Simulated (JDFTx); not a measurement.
# Au (P6_3/mmc) in JDFTx: reference runs

Reference runs on Au: the cell as given and a disturbed copy.

Program: JDFTx 1.7.0 (patched build). These are calculated values, not measurements. Logs are shortened: lines on timing, memory, paths and dates and some standing lists are left out, and cuts for length are marked. The log counts tension as positive stress, the text compression.

## Step 1: The crystal as given

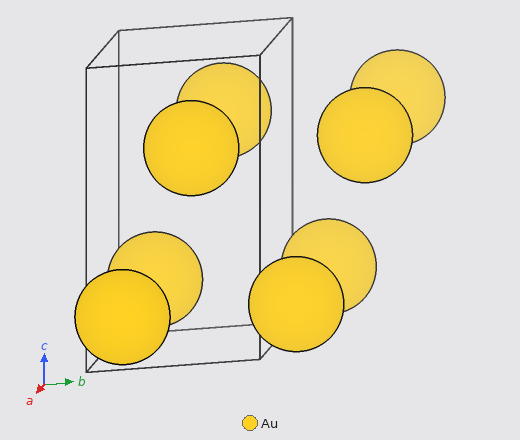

The structure, seen slightly off an axis (gold amber).

This isn't the form of Au at room conditions, which is fcc.

## Step 2: Single point, PBEsol

Contents of Au.in:

```
lattice \
    5.4802057614    -2.7401028807     0.0000000000 \
    0.0000000000     4.7459974074     0.0000000000 \
    0.0000000000     0.0000000000     9.2218634882
coords-type Lattice
ion Au     0.6666666667     0.3333333333     0.2500000000 1
ion Au     0.3333333333     0.6666666667     0.7500000000 1

ion-species pseudo/Au.upf
elec-cutoff 38 304
elec-ex-corr gga-PBEsol
kpoint-folding 11 11 6
elec-smearing Fermi 0.0018374661
elec-n-bands 26
electronic-SCF nIterations 100 energyDiffThreshold 1e-09
electronic-minimize nIterations 30 energyDiffThreshold 1e-7
converge-empty-states yes
forces-output-coords Cartesian

dump-name run.$VAR
dump End Ecomponents EigStats BandEigs Kpoints Forces Stress ElecDensity Dtot KEdensity
```

Potentials or basis: PseudoDojo-SR-PBEsol-0.4.1-standard with smoothed tails.

Launch:

```sh
> jdftx -c 1 -i Au.in -o Au.out
```

Log:

```text
*************** JDFTx 1.7.0 (patched build) ***************

Input parsed successfully to the following command list (including defaults):
[... the input with its defaults ...]

---------- Setting up symmetries ----------

Found 24 point-group symmetries of the bravais lattice
Found 24 space-group symmetries with basis
Applied RMS atom displacement 3.164e-10 bohrs to make symmetries exact.

---------- Initializing the Grid ----------
R =
[      5.48021      -2.7401            0  ]
[            0        4.746            0  ]
[            0            0      9.22186  ]
unit cell volume = 239.852
G =
[    1.14652   0.661946         -0  ]
[          0    1.32389          0  ]
[          0         -0   0.681336  ]
Minimum fftbox size, Smin = [  44  44  76  ]
Chosen fftbox size, S = [  48  48  80  ]

---------- Initializing tighter grid for wavefunction operations ----------
R =
[      5.48021      -2.7401            0  ]
[            0        4.746            0  ]
[            0            0      9.22186  ]
unit cell volume = 239.852
G =
[    1.14652   0.661946         -0  ]
[          0    1.32389          0  ]
[          0         -0   0.681336  ]
Minimum fftbox size, Smin = [  32  32  52  ]
Chosen fftbox size, S = [  32  32  54  ]

---------- Exchange Correlation functional ----------
Initalized PBEsol GGA exchange.
Initalized PBEsol GGA correlation.

---------- Setting up pseudopotentials ----------
Width of ionic core gaussian charges (only for fluid interactions / plotting) set to 0

Reading pseudopotential file 'pseudo/Au.upf':
  'Au' pseudopotential, 'PBESOL' functional
  Generated using ONCVPSP code by D. R. Hamann
  19 valence electrons, 4 orbitals, 7 projectors, 1001 radial grid points, with lMax = 3
    5S    l: 0   occupation:  2.0   eigenvalue: -3.985004
    5P    l: 1   occupation:  6.0   eigenvalue: -2.197789
    5D    l: 2   occupation: 10.0   eigenvalue: -0.253637
    6S    l: 0   occupation:  1.0   eigenvalue: -0.213166
  Core radius for overlap checks: 1.57 bohrs.

Initialized 1 species with 2 total atoms.

Folded 1 k-points by 11x11x6 to 726 k-points.

---------- Setting up k-points, bands, fillings ----------
Reduced to 64 k-points under symmetry.
Computing the number of bands and number of electrons
Calculating initial fillings.
nElectrons:  38.000000   nBands: 26   nStates: 64

----- Setting up reduced wavefunction bases (one per k-point) -----
average nbasis = 2683.657 , ideal nbasis = 2683.567

---------- Setting up ewald sum ----------
Optimum gaussian width for ewald sums = 2.208273 bohr.
Real space sum over 1521 unit cells with max indices [  6  6  4  ]
Reciprocal space sum over 2057 terms with max indices [  5  5  8  ]

---------- Allocating electronic variables ----------
Initializing wave functions:  linear combination of atomic orbitals
Note: number of bands (26) exceeds available atomic orbitals (20)
Au pseudo-atom occupations:   s ( 2 1 )  p ( 6 )  d ( 10 )
	FillingsUpdate:  mu: +0.715412163  nElectrons: 38.000000
LCAOMinimize: Iter:   0  F: -275.8661861421167600  |grad|_K:  8.563e-04  alpha:  1.000e+00
	FillingsUpdate:  mu: +0.727596230  nElectrons: 38.000000
LCAOMinimize: Iter:   1  F: -275.8753022921438856  |grad|_K:  1.051e-05  alpha:  5.950e-01  linmin:  3.560e-01  cgtest: -7.194e-01
	FillingsUpdate:  mu: +0.727590777  nElectrons: 38.000000
[... 4 lines of inner loops ...]
	FillingsUpdate:  mu: +0.727480482  nElectrons: 38.000000
LCAOMinimize: Iter:   4  F: -275.8753041219995907  |grad|_K:  7.107e-09  alpha:  8.646e-01  linmin: -5.639e-02  cgtest:  1.534e-01
LCAOMinimize: Encountered beta<0, resetting CG.
LCAOMinimize: Converged (|Delta F|<1.000000e-06 for 2 iters).

-------- Electronic minimization -----------
Will mix electronic density at each iteration.
	FillingsUpdate:  mu: +0.727480482  nElectrons: 38.000000
	FillingsUpdate:  mu: +0.711962624  nElectrons: 38.000000
SCF: Cycle:  0   F: -275.921969451845086   dF: -4.667e-02   |Residual|: 3.099e-02   |deigs|: 9.271e-02
	FillingsUpdate:  mu: +0.710377098  nElectrons: 38.000000
SCF: Cycle:  1   F: -275.922522369964156   dF: -5.529e-04   |Residual|: 1.632e-02   |deigs|: 5.430e-03
	FillingsUpdate:  mu: +0.709674715  nElectrons: 38.000000
SCF: Cycle:  2   F: -275.922549204075494   dF: -2.683e-05   |Residual|: 1.995e-03   |deigs|: 9.302e-04
	FillingsUpdate:  mu: +0.709616336  nElectrons: 38.000000
SCF: Cycle:  3   F: -275.922550918682418   dF: -1.715e-06   |Residual|: 1.113e-03   |deigs|: 2.106e-04
	FillingsUpdate:  mu: +0.709613096  nElectrons: 38.000000
SCF: Cycle:  4   F: -275.922551186718522   dF: -2.680e-07   |Residual|: 8.957e-05   |deigs|: 1.214e-04
	FillingsUpdate:  mu: +0.709611967  nElectrons: 38.000000
SCF: Cycle:  5   F: -275.922551241217093   dF: -5.450e-08   |Residual|: 3.813e-05   |deigs|: 8.971e-05
	FillingsUpdate:  mu: +0.709614040  nElectrons: 38.000000
SCF: Cycle:  6   F: -275.922551255164365   dF: -1.395e-08   |Residual|: 1.302e-05   |deigs|: 7.505e-05
	FillingsUpdate:  mu: +0.709613283  nElectrons: 38.000000
SCF: Cycle:  7   F: -275.922551259302679   dF: -4.138e-09   |Residual|: 7.316e-06   |deigs|: 7.055e-05
	FillingsUpdate:  mu: +0.709613418  nElectrons: 38.000000
SCF: Cycle:  8   F: -275.922551260675732   dF: -1.373e-09   |Residual|: 3.836e-06   |deigs|: 6.528e-05
	FillingsUpdate:  mu: +0.709613569  nElectrons: 38.000000
SCF: Cycle:  9   F: -275.922551261202727   dF: -5.270e-10   |Residual|: 1.705e-06   |deigs|: 2.793e-04
	FillingsUpdate:  mu: +0.709613579  nElectrons: 38.000000
SCF: Cycle: 10   F: -275.922551261424985   dF: -2.223e-10   |Residual|: 1.932e-06   |deigs|: 1.728e-04
SCF: Converged (|Delta E|<1.000000e-09 for 2 iters).

Setting wave functions to eigenvectors of Hamiltonian
Converging empty states (this may take a while): |deigs|: 3.808e-04

# Stress tensor in Cartesian coordinates [Eh/a0^3]:
[  0.000226295            0            0  ]
[            0  0.000226295            0  ]
[            0            0  0.000241692  ]

# Ionic positions in lattice coordinates:
ion Au   0.666666666666667   0.333333333333333   0.250000000000000 1
ion Au   0.333333333333333   0.666666666666667   0.750000000000000 1

# Forces in Cartesian coordinates:
force Au  -0.000000000000000   0.000000000000000  -0.000000000000000 1
force Au  -0.000000000000000   0.000000000000000  -0.000000000000000 1

# Energy components:
   Eewald =     -211.4012947014037138
       EH =       53.6486445773104066
     Eloc =     -176.6257637309575159
      Enl =        4.7842738116562478
      Exc =      -50.2273322081862403
 Exc_core =       18.9203895561940953
       KE =       84.9788473446644730
-------------------------------------
     Etot =     -275.9222353507221897
       TS =        0.0003159107027695
-------------------------------------
        F =     -275.9225512614249851

IonicMinimize: Iter:   0  F: -275.922551261424985  |grad|_K:        nan
IonicMinimize: None of the convergence criteria satisfied after 0 iterations.

#--- Lowdin population analysis ---
# oxidation-state Au +0.156 +0.156

Dumping 'run.eigStats' ...
	eMin: -3.165741 at state 0 ( [ +0.000000 +0.000000 +0.000000 ] spin 0 )
	HOMO: +0.709132 at state 46 ( [ +0.181818 +0.181818 +0.333333 ] spin 0 )
	mu  : +0.709613
	LUMO: +0.710447 at state 51 ( [ +0.181818 +0.272727 +0.500000 ] spin 0 )
	eMax: +1.382546 at state 3 ( [ +0.000000 +0.000000 +0.500000 ] spin 0 )
	HOMO-LUMO gap: +0.001315
	Optical gap  : +0.067767 at state 23 ( [ +0.000000 +0.454545 +0.500000 ] spin 0 )
Done!
```

Wall time 1.8 min (1 thread of Arm Neoverse V2, shared host); peak memory 0.25 GiB.

What came out:

```yaml
Free_energy: -7508.2351 eV
Pressure: -6.8 GPa
Band_gap_on_the_k_mesh: none (metal or under the smearing width)
```

Stress tensor (GPa, compression positive):
```
-6.66  0.00  0.00
 0.00 -6.66  0.00
 0.00  0.00 -7.11
```

Levels at points of the mesh, in eV from the Fermi level:
| k point | band 17 | band 18 | band 19 | band 20 | band 21 | band 22 |
| --- | --- | --- | --- | --- | --- | --- |
| (0.00, 0.00, 0.00) | -3.35 | -2.08 | -2.08 | -1.00 | 2.48 | 14.57 |
| (0.00, 0.00, 0.50) | -2.51 | -2.51 | -2.51 | -2.51 | 10.30 | 10.30 |

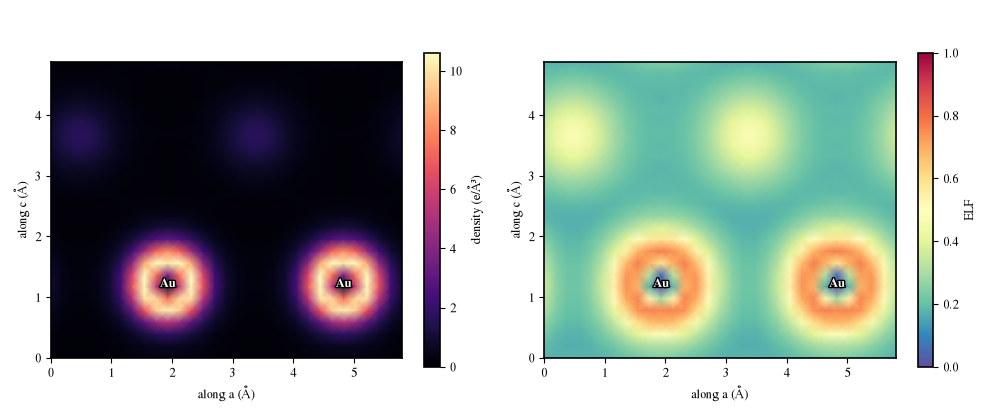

Density (left) and ELF (right) in the ac plane at y = 0.333 (fractional), which holds Au. Only atoms in the plane are labelled. Both are smooth pseudo-fields of the valence electrons: close to the nuclei they are not physical.

## Step 3: Single point, PBEsol (atoms moved at random, drawn with an rms of 0.05 Å)

Edit Au.in of step 2 so:

```diff
@@ -5,4 +5,4 @@
 coords-type Lattice
-ion Au     0.6666666667     0.3333333333     0.2500000000 1
-ion Au     0.3333333333     0.6666666667     0.7500000000 1
+ion Au     0.6881910000     0.3520320000     0.2512180000 1
+ion Au     0.3221800000     0.6632650000     0.7544700000 1
 
@@ -20,2 +20,2 @@
 dump-name run.$VAR
-dump End Ecomponents EigStats BandEigs Kpoints Forces Stress ElecDensity Dtot KEdensity
+dump End Ecomponents EigStats BandEigs Kpoints Forces Stress
```

Potentials or basis: PseudoDojo-SR-PBEsol-0.4.1-standard with smoothed tails.

Launch:

```sh
> jdftx -c 1 -i Au.in -o Au.out
```

Log:

```text
*************** JDFTx 1.7.0 (patched build) ***************

Input parsed successfully to the following command list (including defaults):
[... the input with its defaults ...]

---------- Setting up symmetries ----------

Found 24 point-group symmetries of the bravais lattice
Found 2 space-group symmetries with basis
Applied RMS atom displacement 0 bohrs to make symmetries exact.

---------- Initializing the Grid ----------
R =
[      5.48021      -2.7401            0  ]
[            0        4.746            0  ]
[            0            0      9.22186  ]
unit cell volume = 239.852
G =
[    1.14652   0.661946         -0  ]
[          0    1.32389          0  ]
[          0         -0   0.681336  ]
Minimum fftbox size, Smin = [  44  44  76  ]
Chosen fftbox size, S = [  48  48  80  ]

---------- Initializing tighter grid for wavefunction operations ----------
R =
[      5.48021      -2.7401            0  ]
[            0        4.746            0  ]
[            0            0      9.22186  ]
unit cell volume = 239.852
G =
[    1.14652   0.661946         -0  ]
[          0    1.32389          0  ]
[          0         -0   0.681336  ]
Minimum fftbox size, Smin = [  32  32  52  ]
Chosen fftbox size, S = [  32  32  54  ]

---------- Exchange Correlation functional ----------
Initalized PBEsol GGA exchange.
Initalized PBEsol GGA correlation.

---------- Setting up pseudopotentials ----------
Width of ionic core gaussian charges (only for fluid interactions / plotting) set to 0

Reading pseudopotential file 'pseudo/Au.upf':
  'Au' pseudopotential, 'PBESOL' functional
  Generated using ONCVPSP code by D. R. Hamann
  19 valence electrons, 4 orbitals, 7 projectors, 1001 radial grid points, with lMax = 3
    5S    l: 0   occupation:  2.0   eigenvalue: -3.985004
    5P    l: 1   occupation:  6.0   eigenvalue: -2.197789
    5D    l: 2   occupation: 10.0   eigenvalue: -0.253637
[... 24 lines left out ...]
Au pseudo-atom occupations:   s ( 2 1 )  p ( 6 )  d ( 10 )
	FillingsUpdate:  mu: +0.718159650  nElectrons: 38.000000
LCAOMinimize: Iter:   0  F: -275.8648246845697258  |grad|_K:  3.531e-04  alpha:  1.000e+00
	FillingsUpdate:  mu: +0.729807652  nElectrons: 38.000000
LCAOMinimize: Iter:   1  F: -275.8736618751912033  |grad|_K:  5.505e-06  alpha:  5.952e-01  linmin:  1.683e-01  cgtest: -4.845e-01
	FillingsUpdate:  mu: +0.729812614  nElectrons: 38.000000
LCAOMinimize: Iter:   2  F: -275.8736636070216832  |grad|_K:  3.007e-06  alpha:  6.091e-01  linmin: -3.933e-05  cgtest:  4.197e-01
	FillingsUpdate:  mu: +0.729713663  nElectrons: 38.000000
LCAOMinimize: Iter:   3  F: -275.8736643038267857  |grad|_K:  2.716e-07  alpha:  6.266e-01  linmin:  3.211e-04  cgtest: -4.417e-02
	FillingsUpdate:  mu: +0.729718495  nElectrons: 38.000000
LCAOMinimize: Iter:   4  F: -275.8736643116517371  |grad|_K:  5.788e-08  alpha:  8.623e-01  linmin:  4.106e-04  cgtest: -1.453e-03
LCAOMinimize: Converged (|Delta F|<1.000000e-06 for 2 iters).

-------- Electronic minimization -----------
Will mix electronic density at each iteration.
	FillingsUpdate:  mu: +0.729718495  nElectrons: 38.000000
	FillingsUpdate:  mu: +0.712085174  nElectrons: 38.000000
SCF: Cycle:  0   F: -275.921829391592269   dF: -4.817e-02   |Residual|: 3.159e-02   |deigs|: 7.873e-02
	FillingsUpdate:  mu: +0.710240142  nElectrons: 38.000000
SCF: Cycle:  1   F: -275.922465037349070   dF: -6.356e-04   |Residual|: 1.650e-02   |deigs|: 5.664e-03
	FillingsUpdate:  mu: +0.709522821  nElectrons: 38.000000
SCF: Cycle:  2   F: -275.922494123762476   dF: -2.909e-05   |Residual|: 2.276e-03   |deigs|: 9.501e-04
	FillingsUpdate:  mu: +0.709448855  nElectrons: 38.000000
SCF: Cycle:  3   F: -275.922495913492526   dF: -1.790e-06   |Residual|: 1.111e-03   |deigs|: 1.984e-04
	FillingsUpdate:  mu: +0.709445880  nElectrons: 38.000000
SCF: Cycle:  4   F: -275.922496190981519   dF: -2.775e-07   |Residual|: 1.086e-04   |deigs|: 1.116e-04
	FillingsUpdate:  mu: +0.709441918  nElectrons: 38.000000
SCF: Cycle:  5   F: -275.922496259681054   dF: -6.870e-08   |Residual|: 4.850e-05   |deigs|: 8.772e-05
	FillingsUpdate:  mu: +0.709442647  nElectrons: 38.000000
SCF: Cycle:  6   F: -275.922496274568459   dF: -1.489e-08   |Residual|: 1.595e-05   |deigs|: 7.546e-05
	FillingsUpdate:  mu: +0.709442720  nElectrons: 38.000000
SCF: Cycle:  7   F: -275.922496278817675   dF: -4.249e-09   |Residual|: 8.737e-06   |deigs|: 7.705e-05
	FillingsUpdate:  mu: +0.709443081  nElectrons: 38.000000
SCF: Cycle:  8   F: -275.922496280243706   dF: -1.426e-09   |Residual|: 3.416e-06   |deigs|: 1.125e-04
	FillingsUpdate:  mu: +0.709442979  nElectrons: 38.000000
SCF: Cycle:  9   F: -275.922496280795940   dF: -5.522e-10   |Residual|: 2.090e-06   |deigs|: 1.559e-04
	FillingsUpdate:  mu: +0.709443018  nElectrons: 38.000000
SCF: Cycle: 10   F: -275.922496281038889   dF: -2.429e-10   |Residual|: 1.497e-06   |deigs|: 2.503e-04
SCF: Converged (|Delta E|<1.000000e-09 for 2 iters).

Setting wave functions to eigenvectors of Hamiltonian
Converging empty states (this may take a while): |deigs|: 3.635e-04

# Stress tensor in Cartesian coordinates [Eh/a0^3]:
[  0.000222963 -5.62961e-06  2.52835e-06  ]
[ -5.62961e-06  0.000230378  1.82545e-06  ]
[  2.52835e-06  1.82545e-06  0.000236585  ]

# Ionic positions in lattice coordinates:
ion Au   0.688191000000000   0.352032000000000   0.251218000000000 1
ion Au   0.322180000000000   0.663265000000000   0.754470000000000 1

# Forces in Cartesian coordinates:
force Au  -0.000412780361991  -0.000227887684119   0.001613894234074 1
force Au   0.000412780361991   0.000227887684119  -0.001613894234074 1

# Energy components:
   Eewald =     -211.3836522648164475
       EH =       53.6637077743542790
     Eloc =     -176.6580531360445718
      Enl =        4.7844879459397109
      Exc =      -50.2273928337581665
 Exc_core =       18.9203898275810900
       KE =       84.9783161225798835
-------------------------------------
     Etot =     -275.9221965641642669
       TS =        0.0002997168746331
-------------------------------------
        F =     -275.9224962810388888

IonicMinimize: Iter:   0  F: -275.922496281038889  |grad|_K:  9.707e-04
IonicMinimize: None of the convergence criteria satisfied after 0 iterations.

#--- Lowdin population analysis ---
# oxidation-state Au +0.157 +0.157

Dumping 'run.eigStats' ...
	eMin: -3.165818 at state 0 ( [ +0.000000 +0.000000 +0.000000 ] spin 0 )
	HOMO: +0.709410 at state 205 ( [ +0.272727 -0.454545 +0.500000 ] spin 0 )
	mu  : +0.709443
	LUMO: +0.709543 at state 139 ( [ +0.181818 -0.454545 +0.500000 ] spin 0 )
	eMax: +1.385017 at state 0 ( [ +0.000000 +0.000000 +0.000000 ] spin 0 )
	HOMO-LUMO gap: +0.000133
	Optical gap  : +0.000928 at state 205 ( [ +0.272727 -0.454545 +0.500000 ] spin 0 )
Done!
```

Run time: 9.5 min. Hardware: 1 thread of Arm Neoverse V2, shared host; peak memory 1.2 GiB.

Results:

```
Free energy            : -7508.2336 eV
Pressure               : -6.8 GPa
Largest force          : 0.086 eV/Å
Band gap on the k mesh : none (metal or under the smearing width)
```

Forces in eV/Å, atoms in the order of the input:
```
Au  -0.021 -0.012  0.083
Au   0.021  0.012 -0.083
```
